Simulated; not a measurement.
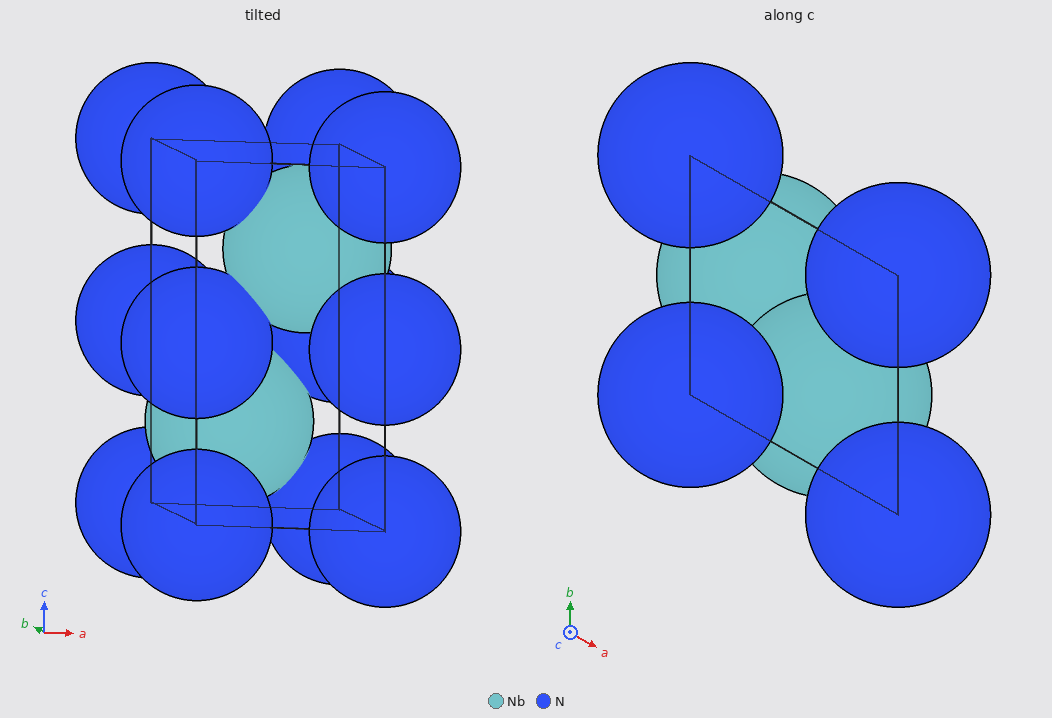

Shown here is a space-filling view of the crystal, taken slightly off an axis and along the c axis. The frame is the conventional unit cell; atoms at its boundary are shown with their periodic copies. Cell: a = 2.98 Å, b = 2.98 Å, c = 5.57 Å, α = 90.00°, β = 90.00°, γ = 120.00°.

The model was built from a structure as deposited in the Crystallography Open Database. Earlier steps of the study may have refined or changed the cell and positions. It was the input of a calculation with the program.

> What is this?

Its composition is NbN. The structure has P6_3/mmc (No. 194) symmetry and a primitive hexagonal lattice. It belongs to the family called anti-NiAs type. Cell content 2 Nb, 2 N; Z = 2.

Results below were computed with DFT PBE, scalar-relativistic, plane waves, PAW; the settings were a cutoff energy of 420 eV, Brillouin-zone sampling on an 18×18×8 mesh, Gaussian smearing of 0.1 eV, no spin polarisation.

> Is the electronic structure metallic or gapped?

No gap: in this calculation bands cross the Fermi level.

> What charge does Bader's analysis assign to each element?

Nb +1.60 e; N -1.60 e.

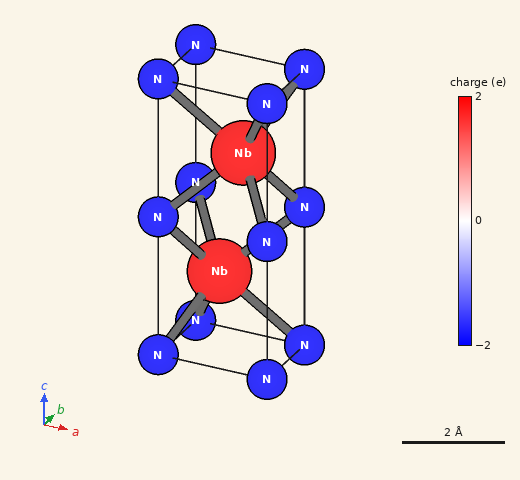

The atoms coloured by those charges. The run's cell of 4 atoms is drawn.

> Has the structure come to rest?

Yes. All forces vanish to within 0.01 eV/Å. The pressure is 0.0 GPa, close to zero.

Timing: the PBE single point behind this (4 atoms in its input) needed 51 s of wall time on one thread of Arm Neoverse V1, with a peak memory of 0.47 GiB. Launch command: `dft run input.yaml --threads 1 --pin off --max-ram 2560MiB --backend cpu --events-out ev --progress --plain --runs-dir out`. The host was shared with other jobs. The program was a development build.
